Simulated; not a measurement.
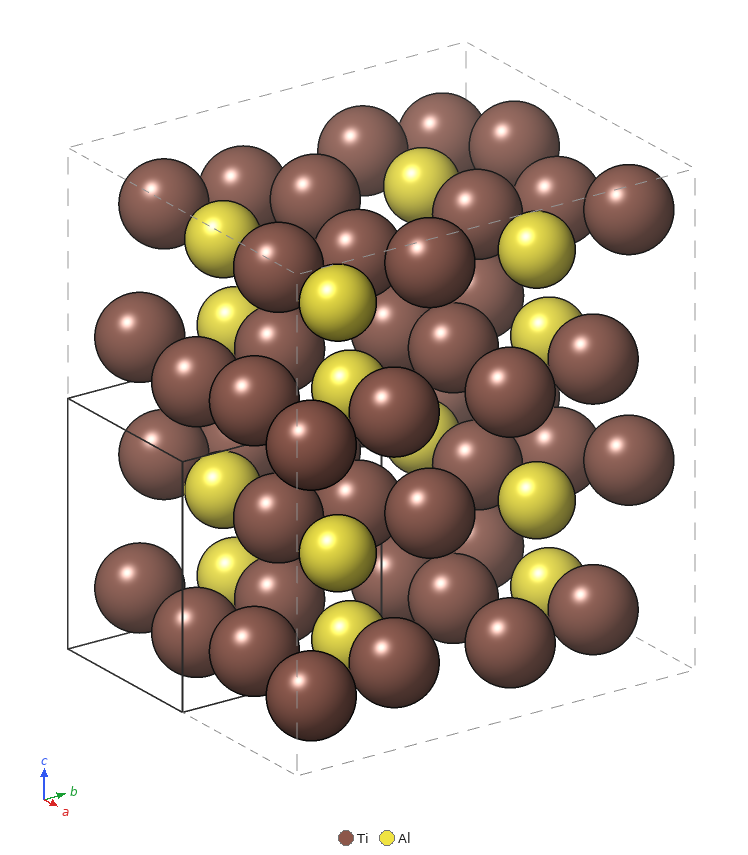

A spheres-only rendering, viewed slightly off an axis. The solid box is one simulation cell, and 2×2×2 cells are shown.

Input file:
```yaml
crystal:
  lattice:
    - [5.755338447, 0.0, 0.0]
    - [-2.8776692235, 4.9842693025, 0.0]
    - [0.0, 0.0, 4.6541380974]
  atoms:
    - { symbol: Ti, position: [0.8053439929, 0.1831393501, 0.2312357521] }
    - { symbol: Ti, position: [0.6751524137, 0.8544712932, 0.785127536] }
    - { symbol: Ti, position: [0.7797979756, 0.614579405, 0.2659690323] }
    - { symbol: Ti, position: [0.1688298229, 0.7847489013, 0.7041364903] }
    - { symbol: Ti, position: [0.3166771997, 0.1790753459, 0.2856279498] }
    - { symbol: Ti, position: [0.1830436699, 0.3772250978, 0.7423799968] }
    - { symbol: Al, position: [0.3485049105, 0.642461842, 0.2445083153] }
    - { symbol: Al, position: [0.7226500149, 0.3642987647, 0.7410149274] }
basis:
  ecutwfc: 420
kpoints:
  mp_grid: { grid: [6, 6, 8] }
hamiltonian:
  xc: pbe
scf:
  occupations: { method: gaussian, width: 0.15 }
output:
  forces: true
  stress: true
  eigenvalues: true
```
Run as:
```sh
dft run input.yaml --threads 2 --pin off --max-ram 5120MiB --backend cpu --events-out ev --progress --plain --runs-dir out
```

The calculation used DFT PBE, scalar-relativistic, plane waves, PAW, with a cutoff energy of 420 eV, a 6×6×8 sampling of the Brillouin zone, Gaussian smearing of 0.15 eV, no spin polarisation.

What does the calculation say: metal or gapped?

Answer. No gap: in this calculation bands cross the Fermi level.

What pressure does the calculation give for this cell?

Answer. The computed pressure is 5.8 GPa (compressed: it would expand). The stress isn't hydrostatic: its largest component is 7.4 GPa in size.

Starting structure: a structure as deposited in the Crystallography Open Database. The cell was then strained or its atoms displaced on purpose. It was the input of a calculation with the program.

At this level of theory the run's own cell isn't at rest (compressed, at 6 GPa and forces up to 3.1 eV/Å), so its distances can differ from those at equilibrium, the more so the softer the solid.

Cost: the PBE single point behind this (8 atoms in its input) took 29 s on 2 threads of Intel Xeon Platinum 8488C (Sapphire Rapids), with a peak memory of 0.88 GiB. The host was shared with other jobs. The program was a development build.
